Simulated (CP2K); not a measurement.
**MoS2: single-point calculation**

The run: single-point calculation of MoS2 (P-6m2, 3 atoms in the cell). Method and program: with the settings of its input (CP2K 2026.2).

The structure derives from a Materials Project entry. The geometry comes from this level: r2scan-rvv10. It belongs to a series of runs on one base structure; here: CUTOFF = 1000.

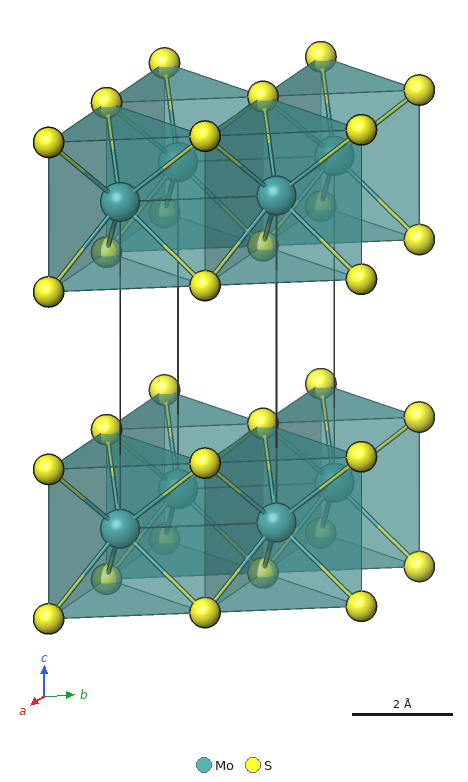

**Figure 1.** The structure as given in the input (polyhedral view of the cell of the calculation, seen slightly off an axis; polyhedra are completed across the faces of the cell). An atom can appear more than once, as a periodic image.

Results in brief:

| quantity | value |
| --- | --- |
| outcome | converged |
| space group (tolerance 0.01 Å) | P-6m2 (187) |
| electrons treated | 26 |
| free energy | −2404.0175 eV |
| band gap | 0.75 eV |
| pressure | 5.25 GPa |
| largest force (length of the vector) | 0.367 eV/Å |
| hardware | 2 threads of Arm Neoverse V1, 24 GiB of memory available, shared host |
| wall time | 11 s (CPU time 20 s) |
| peak memory | 0.44 GiB |

Settings noted for this run: CUTOFF = 1000. The cell is under a pressure of 5.3 GPa at this level, so it is not at its volume of zero pressure.

Input file:
```
&GLOBAL
 PROJECT run
 RUN_TYPE ENERGY_FORCE
 PRINT_LEVEL LOW
&END GLOBAL
&FORCE_EVAL
 METHOD QS
 STRESS_TENSOR ANALYTICAL
 &DFT
  BASIS_SET_FILE_NAME BASIS_MOLOPT
  POTENTIAL_FILE_NAME GTH_POTENTIALS
  &QS
   EXTRAPOLATION USE_GUESS
  &END QS
  &MGRID
   CUTOFF 1000
   REL_CUTOFF 50
  &END MGRID
  &XC
   &XC_FUNCTIONAL PBE
   &END XC_FUNCTIONAL
  &END XC
  &KPOINTS
   SCHEME MONKHORST-PACK 5 5 3
   SYMMETRY F
   FULL_GRID F
  &END KPOINTS
  &SCF
   ADDED_MOS 9
   EPS_SCF 1e-6
   MAX_SCF 80
   &DIAGONALIZATION
   &END DIAGONALIZATION
   &MIXING
    METHOD BROYDEN_MIXING
    ALPHA 0.3
   &END MIXING
   &SMEAR
    METHOD FERMI_DIRAC
    ELECTRONIC_TEMPERATURE [K] 232
   &END SMEAR
   &PRINT
    &ITERATION_INFO
    &END ITERATION_INFO
   &END PRINT
  &END SCF
  &PRINT
   &BAND_STRUCTURE
    FILE_NAME bands.bs
    ADDED_MOS 6
    &KPOINT_SET
     UNITS B_VECTOR
     SPECIAL_POINT 0.00000000 0.00000000 0.00000000
     NPOINTS 0
    &END KPOINT_SET
    &KPOINT_SET
     UNITS B_VECTOR
     SPECIAL_POINT 0.50000000 0.00000000 0.00000000
     NPOINTS 0
    &END KPOINT_SET
    &KPOINT_SET
     UNITS B_VECTOR
     SPECIAL_POINT 0.33333333 0.33333333 0.00000000
     NPOINTS 0
    &END KPOINT_SET
    &KPOINT_SET
     UNITS B_VECTOR
     SPECIAL_POINT 0.00000000 0.00000000 0.50000000
     NPOINTS 0
    &END KPOINT_SET
    &KPOINT_SET
     UNITS B_VECTOR
     SPECIAL_POINT 0.50000000 0.00000000 0.50000000
     NPOINTS 0
    &END KPOINT_SET
    &KPOINT_SET
     UNITS B_VECTOR
     SPECIAL_POINT 0.33333333 0.33333333 0.50000000
     NPOINTS 0
    &END KPOINT_SET
   &END BAND_STRUCTURE
  &END PRINT
 &END DFT
 &SUBSYS
  &CELL
   A 3.17096011 0.00000000 0.00000000
   B -1.58548005 2.74613201 0.00000000
   C 0.00000000 0.00000000 6.81003568
  &END CELL
  &COORD
   SCALED
   Mo 0.00000000 -0.00000000 0.00000000
   S 0.33333333 0.66666667 0.22852741
   S 0.33333333 0.66666667 0.77147259
  &END COORD
  &KIND Mo
   BASIS_SET SZV-MOLOPT-SR-GTH
   POTENTIAL GTH-PBE
  &END KIND
  &KIND S
   BASIS_SET SZV-MOLOPT-SR-GTH
   POTENTIAL GTH-PBE
  &END KIND
 &END SUBSYS
 &PRINT
  &STRESS_TENSOR
  &END STRESS_TENSOR
  &FORCES
  &END FORCES
 &END PRINT
&END FORCE_EVAL
```

Run as:
```bash
cp2k.psmp -i run.inp
```

The program's output:
```
9devqd

 CP2K| version string:                                       CP2K version 2026.2
 CP2K|            -lib tblite libvori libbqb
 CP2K| Input file name                                                   run.inp

 GLOBAL| Force Environment number                                              1
 GLOBAL| Cholesky decomposition library                                ScaLAPACK
 GLOBAL| Direct generalized diagonalization requested                          F
 GLOBAL| Matrix multiplication library                                 ScaLAPACK

 GENERATE|  Preliminary Number of Bonds generated:                             0
 GENERATE|  Achieved consistency in connectivity generation.

 *******************************************************************************
 *******************************************************************************
 **                                                                           **
 **     #####                         ##              ##                      **
 **    ##   ##            ##          ##              ##                      **
 **   ##     ##                       ##            ######                    **
 **   ##     ##  ##   ##  ##   #####  ##  ##   ####   ##    #####    #####    **
 **   ##     ##  ##   ##  ##  ##      ## ##   ##      ##   ##   ##  ##   ##   **
 **   ##  ## ##  ##   ##  ##  ##      ####     ###    ##   ######   ######    **
 **    ##  ###   ##   ##  ##  ##      ## ##      ##   ##   ##       ##        **
 **     #######   #####   ##   #####  ##  ##  ####    ##    #####   ##        **
 **           ##                                                    ##        **
 **                                                                           **
 **                                                ... make the atoms dance   **
 **                                                                           **
 **                      J. Chem. Phys. 152, 194103 (2020)                    **
 **                                                                           **
 *******************************************************************************

 *** available. The full set of unoccupied MOs will be used. Use           ***
 *** 'ADDED_MOS -1' to always use all available MOs and to get rid of this ***
 *** warning.                                                              ***

 TOTAL NUMBERS AND MAXIMUM NUMBERS

  Total number of            - Atomic kinds:                                   2
                             - Atoms:                                          3
                             - Shell sets:                                     3
                             - Shells:                                         8
                             - Primitive Cartesian functions:                 15
                             - Cartesian basis functions:                     19
                             - Spherical basis functions:                     18

  Maximum angular momentum of- Orbital basis functions:                        2
                             - Local part of the GTH pseudopotential:          2
                             - Non-local part of the GTH pseudopotential:      4

 SCF PARAMETERS         Density guess:                                    ATOMIC
                        --------------------------------------------------------
                        max_scf:                                              80
                        max_scf_history:                                       0
                        max_diis:                                              4
                        --------------------------------------------------------
                        eps_scf:                                        1.00E-06
                        eps_scf_history:                                0.00E+00
                        eps_diis:                                       1.00E-01
                        eps_eigval:                                     1.00E-05
                        --------------------------------------------------------
                        level_shift [a.u.]:                             0.000000
                        added MOs                                         5    0
                        --------------------------------------------------------
                        Mixing method:                            BROYDEN_MIXING
                                                charge density mixing in g-space
                        --------------------------------------------------------
                        Smear method:                                FERMI_DIRAC
                        Electronic temperature [K]:                        232.0
                        Electronic temperature [a.u.]:                  7.35E-04
                        Accuracy threshold:                             1.00E-10
                        --------------------------------------------------------
                        No outer SCF

 Extrapolation method: initial_guess

 Number of electrons:                                                         26
 Number of occupied orbitals:                                                 13
 Number of molecular orbitals:                                                18

 Number of orbital functions:                                                 18
 Number of independent orbital functions:                                     18

 SCF WAVEFUNCTION OPTIMIZATION

  ------------------------------------------------------------------------------
     1 NoMix/Diag. 0.30E+00    0.5     0.49049525       -88.2128619011 -8.82E+01
     2 Broy./Diag. 0.30E+00    0.7     0.13880944       -89.2192820082 -1.01E+00
     3 Broy./Diag. 0.30E+00    0.7     0.02724991       -88.6131179432  6.06E-01
     4 Broy./Diag. 0.30E+00    0.7     0.02728894       -88.4241847410  1.89E-01
     5 Broy./Diag. 0.30E+00    0.7     0.00672511       -88.3532428900  7.09E-02
     6 Broy./Diag. 0.30E+00    0.7     0.00455082       -88.3530126744  2.30E-04
     7 Broy./Diag. 0.30E+00    0.7     0.00073677       -88.3394600393  1.36E-02
     8 Broy./Diag. 0.30E+00    0.7     0.00022917       -88.3456066468 -6.15E-03
     9 Broy./Diag. 0.30E+00    0.7     0.00001391       -88.3458175865 -2.11E-04
    10 Broy./Diag. 0.30E+00    0.7     0.00004108       -88.3459865111 -1.69E-04
    11 Broy./Diag. 0.30E+00    0.7     0.00000119       -88.3459930326 -6.52E-06
    12 Broy./Diag. 0.30E+00    0.7     0.00000110       -88.3460079904 -1.50E-05
    13 Broy./Diag. 0.30E+00    0.7     0.00000036       -88.3460136575 -5.67E-06

  *** SCF run converged in    13 steps ***

  Electronic density on regular grids:        -25.9999999970        0.0000000030
  Core density on regular grids:               25.9999999980       -0.0000000020
  Total charge density on r-space grids:        0.0000000010
  Total charge density g-space grids:           0.0000000010

  Overlap energy of the core charge distribution:               0.00000000000468
  Self energy of the core charge distribution:               -176.94184945816679
  Core Hamiltonian energy:                                     43.12128740827571
  Hartree energy:                                              58.43504288487471
  Exchange-correlation energy:                                -12.96049449250908
  Electronic entropic energy:                                  -0.00000000000033
  Fermi energy:                                                 0.37008259986611

  Total energy:                                               -88.34601365752110
  Total energy (extrapolated to T->0):                        -88.34601365752094

 KPOINTS| Band Structure Calculation
 KPOINTS| Number of k-point sets                                               6
 KPOINTS| Number of added MOs/bands                                            6
 KPOINTS| Number of k-points in set    1                                       1
 KPOINTS| In units of b-vector [2pi/Bohr]
 KPOINTS| Special point     1 not specifi     0.000000     0.000000     0.000000
 KPOINTS| Time for k-point line                                            0.002
 KPOINTS| Number of k-points in set    2                                       1
 KPOINTS| In units of b-vector [2pi/Bohr]
 KPOINTS| Special point     1 not specifi     0.500000     0.000000     0.000000
 KPOINTS| Time for k-point line                                            0.001
 KPOINTS| Number of k-points in set    3                                       1
 KPOINTS| In units of b-vector [2pi/Bohr]
 KPOINTS| Special point     1 not specifi     0.333333     0.333333     0.000000
 KPOINTS| Time for k-point line                                            0.001
 KPOINTS| Number of k-points in set    4                                       1
 KPOINTS| In units of b-vector [2pi/Bohr]
 KPOINTS| Special point     1 not specifi     0.000000     0.000000     0.500000
 KPOINTS| Time for k-point line                                            0.001
 KPOINTS| Number of k-points in set    5                                       1
 KPOINTS| In units of b-vector [2pi/Bohr]
 KPOINTS| Special point     1 not specifi     0.500000     0.000000     0.500000
 KPOINTS| Time for k-point line                                            0.001
 KPOINTS| Number of k-points in set    6                                       1
 KPOINTS| In units of b-vector [2pi/Bohr]
 KPOINTS| Special point     1 not specifi     0.333333     0.333333     0.500000
 KPOINTS| Time for k-point line                                            0.001

 ENERGY| Total FORCE_EVAL ( QS ) energy [hartree]            -88.346014548352045

 FORCES| Atomic forces [hartree/bohr]
 FORCES|   Atom     x               y               z               |f|
 FORCES|      1 -2.04112267E-09 -2.65477043E-08 -2.44481049E-08   3.61477056E-08
 FORCES|      2  1.23349463E-09  1.57455398E-08  7.13435323E-03   7.13435323E-03
 FORCES|      3  1.23349482E-09  1.05563728E-08 -7.13432878E-03   7.13432878E-03
 FORCES| Sum     4.25866778E-10 -2.45791762E-10  1.57247652E-12
 FORCES| Total atomic force                                       4.91709848E-10

 STRESS| Analytical stress tensor [bar]
 STRESS|                        x                   y                   z
 STRESS|      x        6.14837056480E+04   1.33257792891E-01   1.43709221833E-08
 STRESS|      y        1.33257792891E-01   6.14838515526E+04   1.14372387795E-02
 STRESS|      z        1.43709221833E-08   1.14372387795E-02   3.46650465827E+04
 STRESS| 1/3 Trace                                             5.25442012611E+04
 STRESS| Determinant                                           1.31042716742E+14

 STRESS| Eigenvectors and eigenvalues of the analytical stress tensor [bar]
 STRESS|                        1                   2                   3
 STRESS| Eigenvalues   3.46650465827E+04   6.14836266803E+04   6.14839305203E+04
 STRESS|      x           0.000000000002      0.860291300433      0.509802783828
 STRESS|      y          -0.000000426463     -0.509802783828      0.860291300433
 STRESS|      z           1.000000000000     -0.000000217414      0.000000366882
```

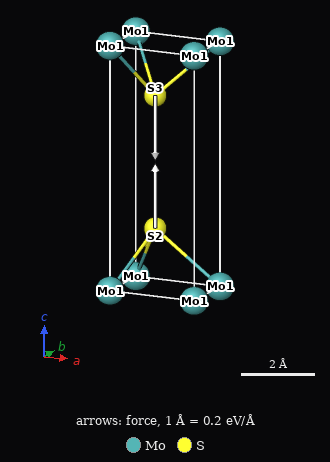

**Figure 2.** Forces on the atoms as white arrows (ball-and-stick view of the cell of the calculation, seen slightly off an axis; atoms are numbered from 1 in the order of the input). The largest act on S2, S3 (0.37 eV/Å). The geometry is not a stationary point of this energy.
